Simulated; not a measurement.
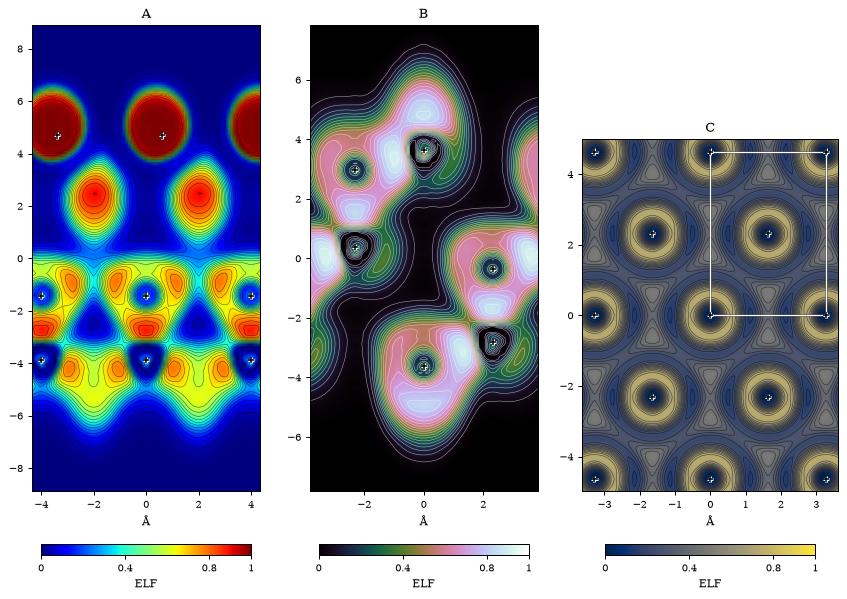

The ELF of 3 systems, each on a plane through atoms (crosses mark nuclei in the plane).

All numbers below come from DFT PBEsol, scalar-relativistic, plane waves, PAW.

System 1: AlAs (slab), the (110) plane of the calculation cell, a cut from vacuum to vacuum. Relaxed with some atoms held in place (force components of up to 0.8 eV/Å remain on those).

```
CELL_PARAMETERS angstrom
4.01255 0.00000 0.00000
-2.00627 3.47497 0.00000
0.00000 0.00000 24.37152
ATOMIC_POSITIONS crystal
As 0.00000 0.00000 0.34877
Al 0.33333 0.66667 0.38237
As 0.33333 0.66667 0.48320
Al 0.66667 0.33333 0.51336
As 0.66667 0.33333 0.61913
Al 0.00000 0.00000 0.64672
```

System 2: Ta, the (011) plane of the conventional cell. Space group Im-3m; computed without spin polarisation.

```
Ta
1.0
     3.28052    0.00000    0.00000
     0.00000    3.28052    0.00000
     0.00000    0.00000    3.28052
Ta
2
Direct
  0.00000 0.00000 0.00000
  0.50000 0.50000 0.50000
```

System 3: Al3As3H2 (slab), the (010) plane of the calculation cell, a cut from vacuum to vacuum. Relaxed with some atoms held in place (force components of up to 0.5 eV/Å remain on those).

Question: Which map belongs to which system?

Answer: Panel A is system 3, Al3As3H2: the plane holds Al, As and H. Panel B is system 1, AlAs: the plane holds As and Al. Al–As (2.41 Å): the ELF peaks at about 0.90 between the atoms. Panel C is system 2, Ta: the plane holds Ta. Ta–Ta (2.84 Å): the ELF is about 0.30 at the midpoint: no localised pair shows between them.

Wall-clock times: PBEsol cell relaxation, 3.3 s on 2 threads of Intel Xeon 6975P-C (Granite Rapids); PBEsol relaxation (2 runs, 6 to 8 atoms), 37 s to 3.2 min each on 2 to 4 threads of Intel Xeon Platinum 8259CL (Skylake/Cascade Lake). Launch command of the longest: `dft run input.yaml --threads 4 --pin off --max-ram 10240MiB --backend cpu --events-out ev --progress --plain --runs-dir out`. This isn't a like-for-like benchmark. The hosts were shared with other jobs. The program was a development build.
